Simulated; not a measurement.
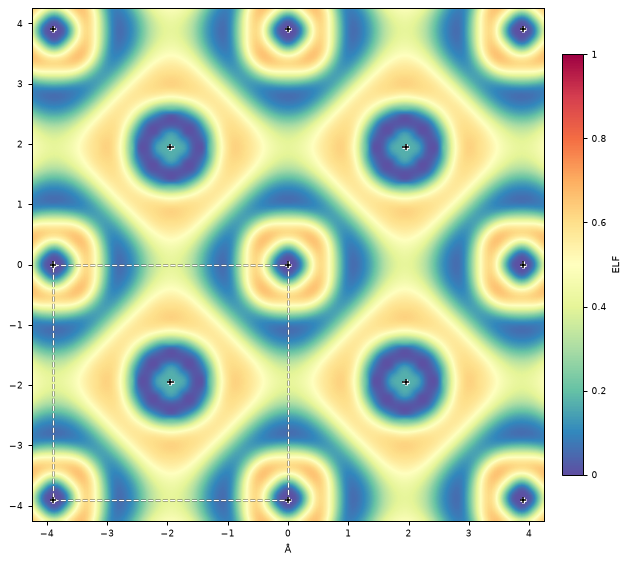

The ELF on a plane through atoms (crosses mark nuclei in the plane).

These are results of Kohn-Sham DFT of a periodic cell, PBEsol, built-in PAW, not measurements.

Candidates:
A. TiAl₃, a = 3.90 Å, b = 3.90 Å, c = 3.90 Å, α = 90.00°, β = 90.00°, γ = 90.00°. Space group Pm-3m; a structure from a database of computed crystals, not necessarily the ambient phase; computed pressure about 4 GPa in this cell.
B. SiNi₃, a = 3.54 Å, b = 3.54 Å, c = 3.54 Å, α = 90.00°, β = 90.00°, γ = 90.00°. Space group Pm-3m; computed pressure about −10 GPa in this cell; spin-polarised.
C. MoPt, a = 2.84 Å, b = 2.84 Å, c = 4.56 Å, α = 90.00°, β = 90.00°, γ = 120.00°. Space group P-6m2; a structure from a database of computed crystals, not necessarily the ambient phase; computed pressure about −15 GPa in this cell.

> Which candidate gave the map?

Candidate A: TiAl₃ on the (100) plane of the conventional cell, which holds Ti and Al. Ti–Al (2.76 Å): the ELF is about 0.35 at the midpoint.

Timing: 3 timed runs behind this (PBEsol single point; inputs of 2 to 4 atoms) took 2.2 to 4.4 s of wall time each, on 1 to 2 threads of Intel Xeon Platinum 8375C (Ice Lake) or Intel Xeon at 2.3 GHz. The hosts were shared, and the program was a development build.
